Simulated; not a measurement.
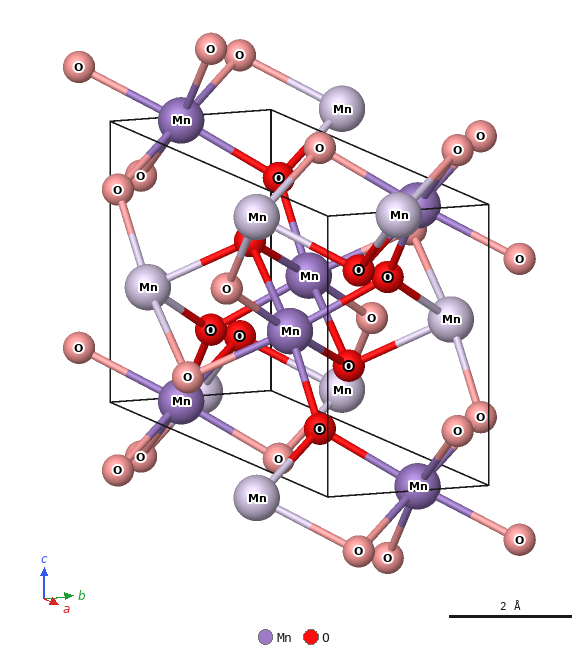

View slightly off an axis, drawn as a ball-and-stick model. The conventional unit cell is outlined; an atom on or near a face, edge or corner is repeated at each equivalent position. The first bonded neighbours in the surrounding cells are also shown, in fainter colours.

Unit-cell dimensions: a = 9.515 Å, b = 2.864 Å, c = 4.706 Å, α = 90.00°, β = 90.00°, γ = 90.00°.

> Count the atoms and give the formula.

MnO$_{2}$. The cell holds 4 Mn, 8 O, counting shared atoms by their share.

> Describe the environment of the O atoms.

Three Mn at about 1.9 to 2.1 Å.

> What does the coordination shell of Mn look like?

Each Mn has six O in a distorted octahedral arrangement at about 1.9 to 2.1 Å. Some metal-metal contacts may not be counted.

> What extended units do the bonds make?

The bonds build a three-dimensional framework.

Its origin is a structure as deposited in the Crystallography Open Database. Earlier steps of the study may have refined or changed the cell and positions. It was set up as input for a calculation with the program.

Cost: the run behind this (12 atoms in its input) lasted 4.1 min of wall time on 2 threads of Arm Neoverse V2, with a peak memory of 0.66 GiB. The command was `dft run input.yaml --threads 2 --pin off --max-ram 5120MiB --backend cpu --events-out ev --progress --plain --runs-dir out`. The host was shared, and the program was a development build.
